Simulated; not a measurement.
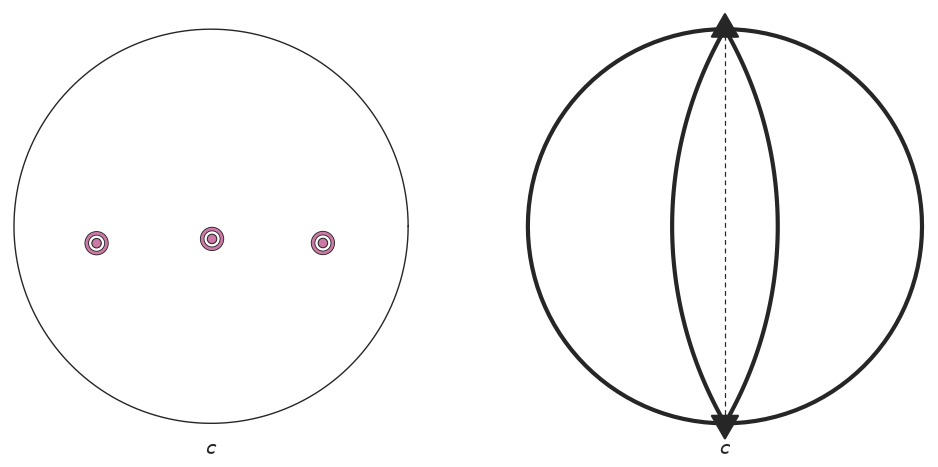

Stereographic projection: filled dots lie in the upper hemisphere, open rings in the lower; heavy lines are mirror planes (a heavy rim: a mirror in the plane of the page); lens, triangle, square and hexagon are 2-, 3-, 4- and 6-fold axes, a lens in an open square is −4, a triangle in an open hexagon −6; thin dashed diameters join the ends of axes that lie in the page; a small open circle marks inversion. The b axis points at the viewer. Left: one general form; right: the symmetry elements. Computed from the symmetry operations of a computed or model structure of composition BN.

**Name the crystal class.**

3m (C3v), order 6, trigonal system: one threefold axis, three mirror planes.

**Which physical properties does it allow?**

It is not centrosymmetric; polar, so pyroelectricity and piezoelectricity are allowed; it is not chiral.

Timing: a run of the PBE+D3(BJ) single point behind this (14 atoms in its input) took 2.5 s on 4 threads of Arm Neoverse V1, with a peak memory of 0.38 GiB. The host was shared, and the program was a development build.
